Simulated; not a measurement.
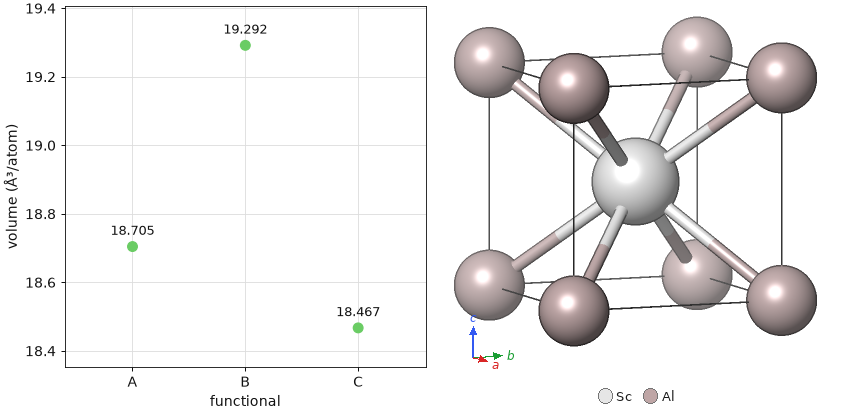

The figure shows the volume by functional for ScAl, space group Pm-3m (No. 221). The labels are replaced by letters. In alphabetical order the cases are: PBE; PBE+D3(BJ); PBEsol. The conventional cell is drawn beside the plot.

Structure:
```
Sc Al
1.0
     3.37035    0.00000    0.00000
     0.00000    3.37035    0.00000
     0.00000    0.00000    3.37035
Sc Al
1 1
Direct
  0.50000 0.50000 0.50000
  0.00000 0.00000 0.00000
```

How it was computed, with an electronic-structure code: volume and cell lengths of one structure relaxed by several density functionals; plane waves with PAW datasets, Γ-centred k mesh. All runs: no spin polarisation.

| setting | value |
| --- | --- |
| occupations | Gaussian |
| smearing width | 0.1 eV |

The space group named is that of the starting cell.

Question: Which letter stands for which functional?

Answer: A: PBEsol (18.7 Å³/atom); B: PBE (19.3 Å³/atom); C: PBE+D3(BJ) (18.5 Å³/atom).

Cost: 3 of the runs behind this (inputs of 2 atoms) needed 4.8 to 7.5 s of wall time each, on 1 to 2 threads of AMD EPYC 7R43 (Zen 3) or Intel Xeon Platinum 8488C (Sapphire Rapids). The hosts were shared, and the program was a development build.
